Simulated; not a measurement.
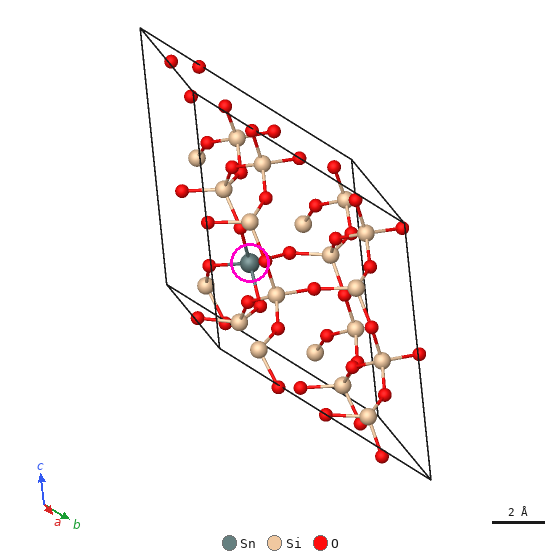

Drawn in the ball-and-stick manner and seen slightly off an axis. The box is the supercell; atoms on or close to its faces, edges and corners are drawn wherever they repeat. The host is SiO$_{2}$, in a cell of 48 sites, and the cell is neutral. A ring marks the defect's site.

> Describe the defect.

Tin on a silicon site (a substitutional impurity). It is bonded to four O in a tetrahedral arrangement at about 1.9 Å.

The atoms were relaxed in the host's cell with the program, DFT PBE, scalar-relativistic, plane waves, PAW.

The PBE relaxation behind this (48 atoms in its input) needed 74 s on 8 threads of Intel Xeon at 2.5 GHz (Skylake/Cascade Lake), with a peak memory of 2.8 GiB. The machine was shared, and the program was a development build.
